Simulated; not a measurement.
Geometry relaxation, with input and output: LiNbF₆ (part 1 of 3)

System: LiNbF₆ (R-3, 8 atoms in the cell).
Method: DFT, r2SCAN, plane waves, PAW, no spin polarisation.

The structure derives from a Materials Project entry. The geometry comes from this level: PBE. Figures and captions count atoms from 1; the log counts them from 0 in places.

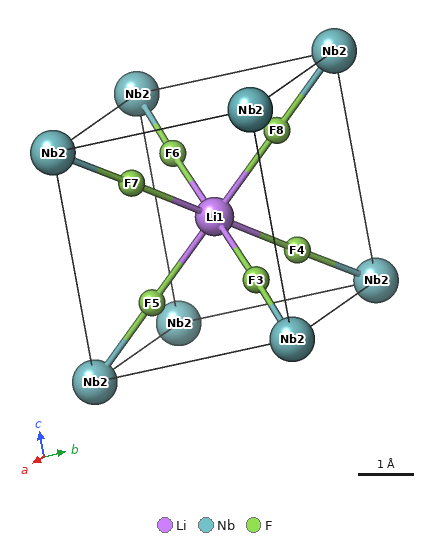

Figure 1. The starting structure (ball-and-stick view of the reduced cell, seen slightly off an axis; atoms are numbered from 1 in the order of the input). An atom can appear more than once, as a periodic image.

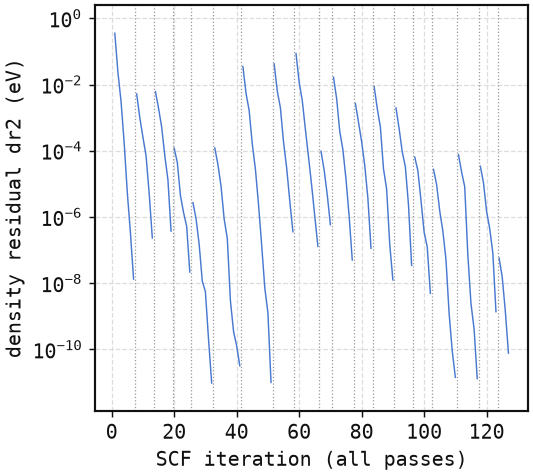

Figure 2. Convergence of the self-consistent field: density residual dr2 against the SCF iteration. The dotted lines part the SCF passes of the relaxation: geometry steps, rejected trials and re-solves on a re-selected basis. The 19 passes take 4 to 10 iterations each, 127 in all.

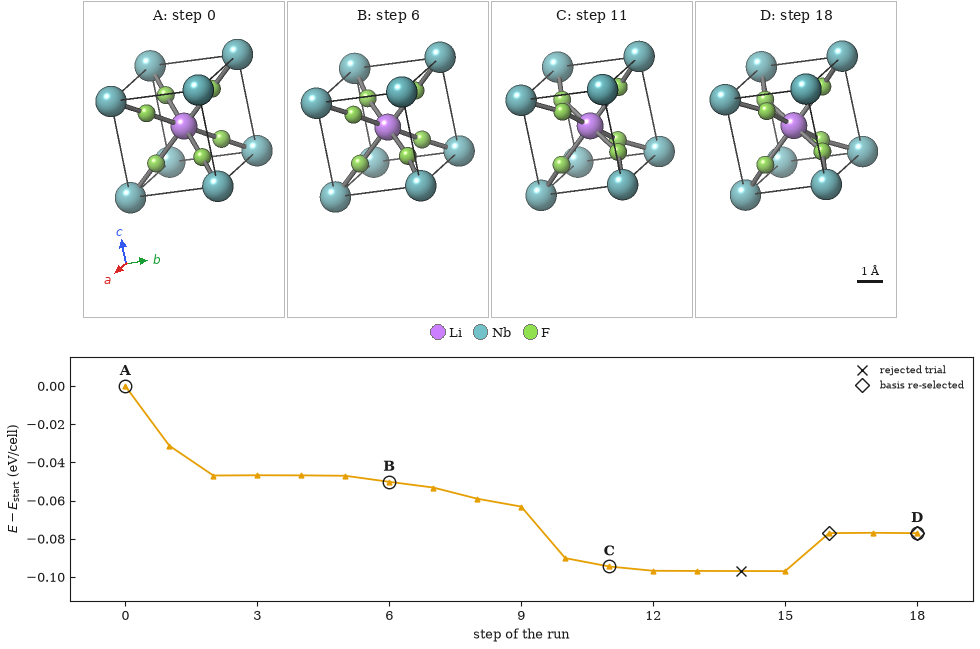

Figure 3. Frames of the relaxation (ball-and-stick view of the reduced cell, seen slightly off an axis) above the curves, on which the letters mark them (the first geometry is step 0 here and step 1 in the log).

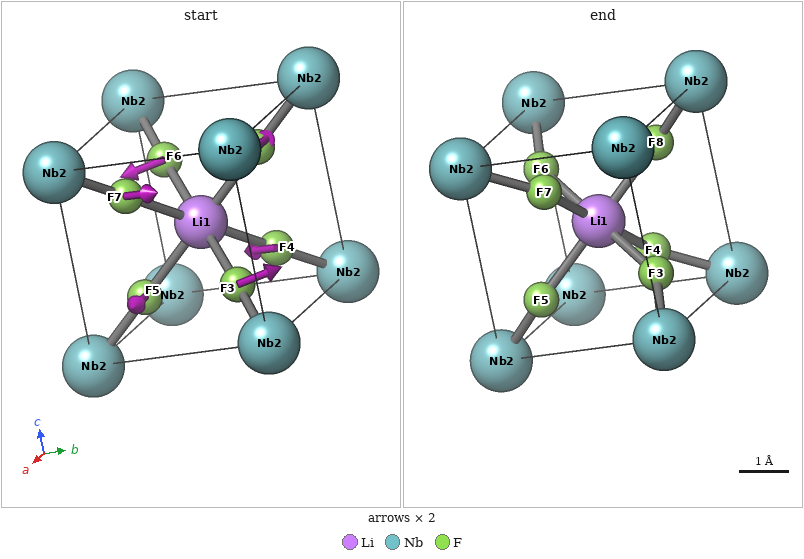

Figure 4. Before (left) and after (right) the relaxation, at one scale (ball-and-stick view of the reduced cell, seen slightly off an axis). The pink arrows give the displacements (without the part carried along by the change of the cell), magnified 2 times. The largest moves relative to the cell, 0.50 Å, are those of F3, F4, F5, F6, F7 and F8. Li and Nb stay in place. Cell: a = b 5.625 → 5.207 Å (−7.4 %), c 5.631 → 5.443 Å (−3.3 %), α 60.0° → 61.4°, β 60.0° → 61.4°. Volume −15.5 %. Among the contacts that change: Li1–F3 2.064 → 2.007 Å, Nb2–F3 1.916 → 1.904 Å. Among the angles that change: Li1–F3–Nb2 178.5° → 148.7°. The space group stays R-3 (No. 148). After 16 geometry steps the energy has fallen by 76.8 meV per cell of the calculation. The largest force component goes from 0.21 to 0.00081 eV/Å. Pressure: −2.68 GPa at the start and 0.00 GPa at the end. The line search rejected the trial step at point 14 (counted from 0) and went back. The energy change given includes the shifts at the re-selections in mid-walk, which come without any move. A last SCF at the same geometry on a re-selected plane-wave basis shifts the energy by −0.2 meV per cell of the calculation. (Atoms are counted from 1 in the order of the input.)

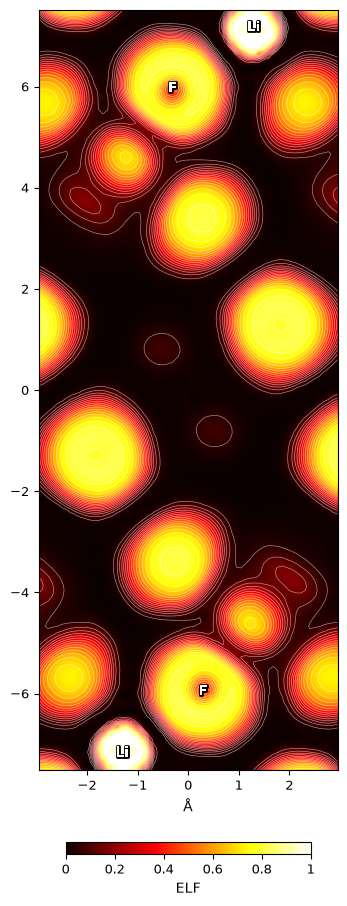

Figure 5. Electron localisation function on the (011) plane of the conventional cell. The section cuts through Li and F sites. Li–F (2.01 Å): the ELF is about 0.40 at the midpoint. The strong features right at Li lie inside the PAW spheres (semicore, d or f shells) and say nothing about bonding. The plotted fields are those of the smooth pseudo-waves, so they aren't physical inside the PAW spheres.

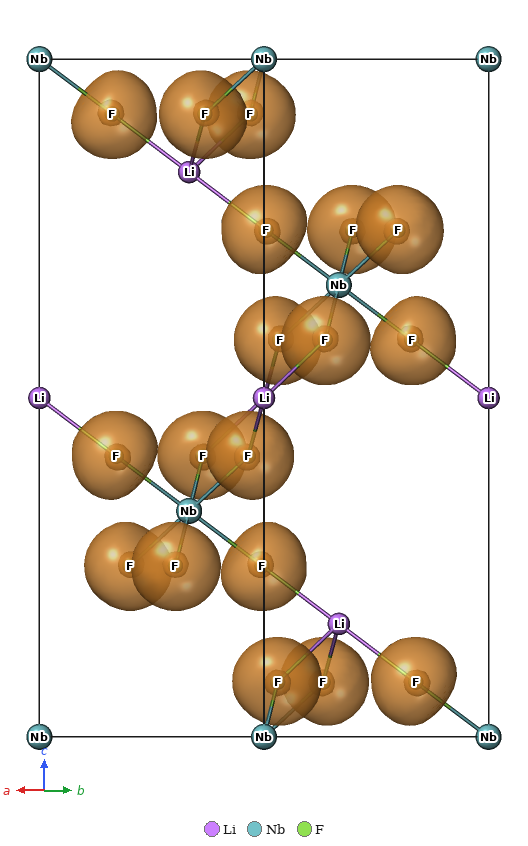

Figure 6. Isosurface of the ELF at 0.65 (orange), seen along [110]. Core shells and regions of very low density are left out. Sticks mark near contacts. The outline is the cell set on symmetry axes. Profiles from the grid: Nb–F (1.90 Å): the ELF peaks at about 0.80 in the valence shell of F, 0.5 Å from its nucleus, and drops to about 0.20 between the two atoms. Li–F (2.01 Å): the ELF is about 0.40 at the midpoint.

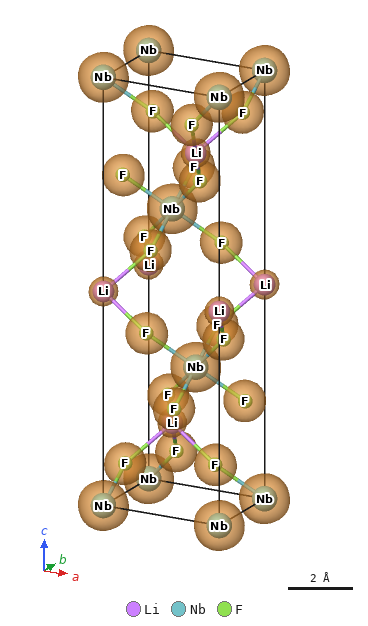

Figure 7. Isosurface of the valence charge density (pseudo) at 1.5 e/Å³ (orange), seen slightly off an axis. Sticks mark near contacts. The outline is the cell set on symmetry axes. At this value the density breaks into separate islands; it holds about 65 % of the electrons treated as valence (semicore included). It is pinched off along the Nb–F (1.90 Å) and Li–F (2.01 Å) contacts. On the grid the lowest density along these lines, outside the cores, is 0.97 e/Å³ (Nb–F, 1.90 Å) and 0.18 e/Å³ (Li–F, 2.01 Å).

These pictures come from the run below.

Input file:
```yaml
crystal:
  lattice:
    - [2.8126922903, 1.623908651, 4.6000337253]
    - [-2.8126922903, 1.623908651, 4.6000337253]
    - [0.0, -3.2478173019, 4.6000337253]
  atoms:
    - { symbol: Li, position: [0.5, 0.5, 0.5] }
    - { symbol: Nb, position: [0.0, 0.0, 0.0] }
    - { symbol: F, position: [0.2359525748, 0.7591555556, 0.2454355957] }
    - { symbol: F, position: [0.2454355957, 0.2359525748, 0.7591555556] }
    - { symbol: F, position: [0.7591555556, 0.2454355957, 0.2359525748] }
    - { symbol: F, position: [0.7640474252, 0.2408444444, 0.7545644043] }
    - { symbol: F, position: [0.7545644043, 0.7640474252, 0.2408444444] }
    - { symbol: F, position: [0.2408444444, 0.7545644043, 0.7640474252] }
kpoints:
  mp_grid: { grid: [6, 6, 6] }
hamiltonian:
  xc: r2scan
scf:
  occupations: { method: fermi_dirac, width: 0.02 }
relax:
  f_tol: 0.005
  cell: {}
output:
  write_density: true
  write_potential: true
  elf: true
  volumetric_format: npy
```

Launch command:
```bash
dft run input.yaml --threads 4 --pin off --max-ram 5529MiB --backend cpu --events-out ev --progress --plain --runs-dir out
```

What the program printed:
```
Engine: dft, aarch64-unknown-linux-gnu
Pseudopotentials: kind: paw
Pseudopotential: Li, paw, valence charge 3, recommended cutoff 500 eV (meta_gga), Li.paw
Pseudopotential: Nb, paw, valence charge 13, recommended cutoff 500 eV (meta_gga), Nb.paw
Pseudopotential: F, paw, valence charge 7, recommended cutoff 500 eV (meta_gga), F.paw
Functional definition: r2SCAN
  parameter k0 = 0.174
  parameter k1 = 0.065
  parameter a1 = 4.9479
  exchange = r2scan_x(k0 = k0, k1 = k1, a1 = a1)
  correlation = r2scan_c
Crystal: 8 atoms, lattice volume = 126.065 Å³
Basis set: ecut = 500 eV, 3149 PW (Γ), exchange–correlation on 180×180×180 points (64 copies of the dense FFT grid, shifted against one another)
Bands: 37, of which v1, the nominal top of the filled ones, is band 29 counted from 1 (28 counted from 0)
Symmetry: 6 space group operations
Space group: R-3 (ITA 148), of the structure as read, at distance tolerance 5.0e-5 Å
k-points: 40 of 216
Non-local potential: Li, projectors of the file, l = 0: 3, l = 1: 2, l = 2: 1
Non-local potential: Nb, projectors of the file, l = 0: 3, l = 1: 2, l = 2: 2, l = 3: 1
Non-local potential: F, projectors of the file, l = 0: 2, l = 1: 2, l = 2: 1
PAW form: soft (Blöchl's): semilocal exchange-correlation on the pseudo side does not see the compensation charge
PAW frozen core: Nb, regenerated for the run's functional (the file was generated under x = pbe(κ = 0.804, μ = 0.2195149727645171), c = pbe(β = 0.06672455060314922))
PAW frozen core: F, regenerated for the run's functional (the file was generated under x = pbe(κ = 0.804, μ = 0.2195149727645171), c = pbe(β = 0.06672455060314922))
PAW one-centre angular grid: Li, 302 points (default); XC on 327 of its mesh's 2665 points in the sphere
PAW one-centre angular grid: Nb, 590 points (default); XC on 160 Gauss nodes
PAW one-centre angular grid: F, 302 points (default); XC on 160 Gauss nodes
Initial density: superposition of atomic densities (neutral atoms: chi_scale 0, normalization atom), corrected by the library's trained network
Initial wavefunctions: pseudopotential atomic-orbital guess
Functional: x = r2scan, c = r2scan; τ floored in thin density (d = 2e-4 eV/Å³)
SCF iter   1: F=—  HF=-9636.866105 eV  |F-HF|=—  |Δ(HF+E_count)|=         —  Δρ=1.43e-2  dr2=3.54e-1  dr2_τ=3.05e-1  ethr=1.77e-3  ⟨swp⟩=7.4  Hψ=6361  notcnv=0  defer=1
preconditioner: auto → Resta (q_TF=auto, 2.397 Å⁻¹)  ε∞=3.0  [insulator: Δε(μ)=6.361 eV  Ē_g=16.146 eV  σ=0.020 eV  W_gap=1.00  n_scr=26 (ndim 8)  ℏωp=22.9 eV  f_vac=0.295  D(μ)=0.00/eV (n_scr^D=0)  ε∞_Penn≈3.0]
SCF iter   2: F=—  HF=-9636.872044 eV  |F-HF|=—  |Δ(HF+E_count)|=   5.94e-3  Δρ=7.28e-3  dr2=2.29e-2  dr2_τ=1.93e-2  ethr=6.10e-4  ⟨swp⟩=2.0  Hψ=2642  notcnv=0  defer=67
SCF iter   3: F=—  HF=-9636.869437 eV  |F-HF|=—  |Δ(HF+E_count)|=   2.61e-3  Δρ=2.35e-3  dr2=3.04e-3  dr2_τ=5.72e-4  ethr=3.94e-5  ⟨swp⟩=2.0  Hψ=2596  notcnv=0  defer=67
SCF iter   4: F=—  HF=-9636.869283 eV  |F-HF|=—  |Δ(HF+E_count)|=   1.54e-4  Δρ=5.49e-4  dr2=1.69e-4  dr2_τ=3.20e-5  ethr=5.24e-6  ⟨swp⟩=2.1  Hψ=1734  notcnv=0  defer=67
SCF iter   5: F=—  HF=-9636.869309 eV  |F-HF|=—  |Δ(HF+E_count)|=   2.62e-5  Δρ=7.00e-5  dr2=5.40e-6  dr2_τ=2.66e-6  ethr=2.92e-7  ⟨swp⟩=2.6  Hψ=2275  notcnv=0  defer=67
SCF iter   6: F=—  HF=-9636.869424 eV  |F-HF|=—  |Δ(HF+E_count)|=   1.15e-4  Δρ=1.46e-5  dr2=3.27e-7  dr2_τ=7.33e-8  ethr=9.32e-9  ⟨swp⟩=3.0  Hψ=2663  notcnv=0  defer=67
SCF iter   7: F=-9636.869424 eV  HF=-9636.869424 eV  |F-HF|=2.51e-9  |Δ(HF+E_count)|=   1.71e-7  Δρ=2.84e-6  dr2=1.32e-8  dr2_τ=1.73e-9  ethr=1.72e-10  ⟨swp⟩=7.0  Hψ=8068  notcnv=0
SCF 1 converged in 7 iterations: F = -9636.869424 eV  dr2 = 1.32e-8
  greatest PAW one-centre occupation: 1.001 electrons in one spin orbital (limit 2), on the Nb atom at site 1 (counted from 0), in its partial waves of l = 0
relax step   1: F+E_penalty+E_count = -9636.86942417 eV  Δ(F+E_penalty+E_count) = +0.000e0 eV  max|allowed force component| = 2.108e-1 eV/Å  Δτ_max = 0.0000 Å  P = -2.681 GPa  Ω = 126.065 Å³  (7 SCF iters, dr2 threshold 1.00e-7 eV, accepted)
Crystal: 8 atoms, lattice volume = 123.178 Å³
Basis set: ecut = 500 eV, 3119 PW (Γ), exchange–correlation on 180×180×180 points (64 copies of the dense FFT grid, shifted against one another)
Initial density: handed on by an earlier stage of this run
Initial wavefunctions: those handed on with the density
iter 1 solved again at ethr=9.02e-6 eV; its pass at ethr=3.10e-3 eV (dr2=5.23e-3 eV) is discarded
SCF iter   1: F=—  HF=-9636.873084 eV  |F-HF|=—  |Δ(HF+E_count)|=         —  Δρ=1.99e-3  dr2=5.19e-3  dr2_τ=3.39e-2  ethr=9.02e-6  ⟨swp⟩=3.0  Hψ=6837  notcnv=0
preconditioner: auto → Resta (q_TF=auto, 2.406 Å⁻¹)  ε∞=3.1  [insulator: Δε(μ)=5.959 eV  Ē_g=15.974 eV  σ=0.020 eV  W_gap=1.00  n_scr=26 (ndim 8)  ℏωp=23.2 eV  f_vac=0.294  D(μ)=0.00/eV (n_scr^D=0)  ε∞_Penn≈3.1]
SCF iter   2: F=—  HF=-9636.900447 eV  |F-HF|=—  |Δ(HF+E_count)|=   2.74e-2  Δρ=9.49e-4  dr2=9.91e-4  dr2_τ=1.02e-4  ethr=8.95e-6  ⟨swp⟩=3.0  Hψ=3105  notcnv=0
SCF iter   3: F=—  HF=-9636.900471 eV  |F-HF|=—  |Δ(HF+E_count)|=   2.32e-5  Δρ=4.81e-4  dr2=2.55e-4  dr2_τ=4.47e-5  ethr=1.71e-6  ⟨swp⟩=2.0  Hψ=2440  notcnv=0
SCF iter   4: F=—  HF=-9636.900598 eV  |F-HF|=—  |Δ(HF+E_count)|=   1.27e-4  Δρ=1.76e-4  dr2=7.00e-5  dr2_τ=4.36e-6  ethr=4.40e-7  ⟨swp⟩=2.7  Hψ=2487  notcnv=0
SCF iter   5: F=—  HF=-9636.900618 eV  |F-HF|=—  |Δ(HF+E_count)|=   2.00e-5  Δρ=5.25e-5  dr2=5.08e-6  dr2_τ=3.21e-7  ethr=1.21e-7  ⟨swp⟩=2.8  Hψ=2733  notcnv=0
SCF iter   6: F=-9636.900630 eV  HF=-9636.900629 eV  |F-HF|=6.12e-7  |Δ(HF+E_count)|=   1.12e-5  Δρ=1.17e-5  dr2=2.32e-7  dr2_τ=1.32e-8  ethr=1.38e-9  ⟨swp⟩=6.9  Hψ=9485  notcnv=0
SCF 2 converged in 6 iterations: F = -9636.900630 eV  dr2 = 2.32e-7
relax step   2: F+E_penalty+E_count = -9636.90062982 eV  Δ(F+E_penalty+E_count) = -3.121e-2 eV  max|allowed force component| = 6.794e-2 eV/Å  Δτ_max = 0.0021 Å  P = -0.643 GPa  Ω = 123.178 Å³  energy of the carried Pulay correction = +1.943e-3 eV  (6 SCF iters, dr2 threshold 8.00e-7 eV, accepted)
[... from here on the SCF iterations and repeated set-up lines of each step are left out, up to the last step ...]
SCF 3 converged in 6 iterations: F = -9636.916252 eV  dr2 = 3.72e-7
relax step   3: F+E_penalty+E_count = -9636.91625239 eV  Δ(F+E_penalty+E_count) = -1.562e-2 eV  max|allowed force component| = 3.463e-3 eV/Å  Δτ_max = 0.0217 Å  P = +0.191 GPa  Ω = 118.840 Å³  energy of the carried Pulay correction = +5.010e-3 eV  (6 SCF iters, dr2 threshold 8.00e-7 eV, accepted)
SCF 4 converged in 6 iterations: F = -9636.916113 eV  dr2 = 2.16e-8
```

The r2SCAN relaxation behind this (8 atoms in its input) took 1.9 min on 4 threads of Arm Neoverse V1, with a peak memory of 0.94 GiB. The host was shared with other jobs. The program was a development build.
